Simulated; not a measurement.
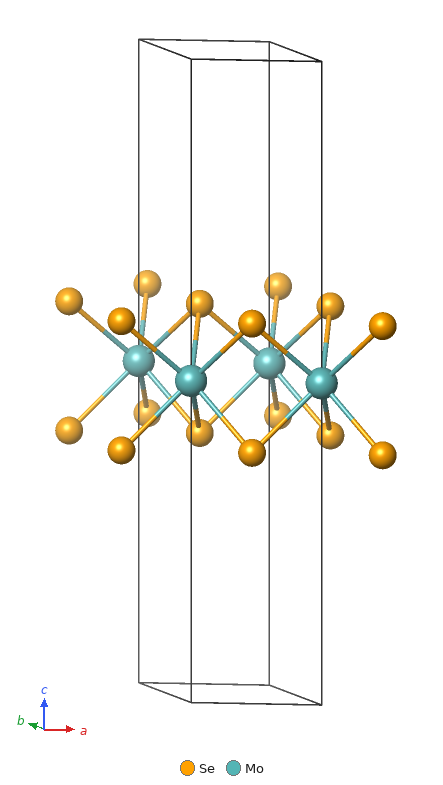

A ball-and-stick rendering, viewed slightly off an axis. One simulation cell is framed, with atoms on its boundary repeated. Some atoms of the next cells are drawn as well.

Give a description of the structure.

- The material is MoSe₂.
- The cell has 3 atoms, namely 1 Mo, 2 Se.
- Se is linked to three Mo in a trigonal pyramidal arrangement. Mo bonds to six Se in a trigonal prismatic arrangement. Not all metal-metal contacts are counted.
- The bonds build MoSe2 layers parallel to (001).

Starting structure: a structure listed in the Materials Project, with elements exchanged, so it need not be a known form of the compound. A relaxation with DFT r2SCAN, scalar-relativistic, plane waves, PAW gave the geometry drawn.

The r2SCAN cell relaxation behind this (3 atoms in its input) took 2.5 min of wall time on one thread of Arm Neoverse V2, with a peak memory of 0.73 GiB. The host was shared with other jobs. The program was a development build.
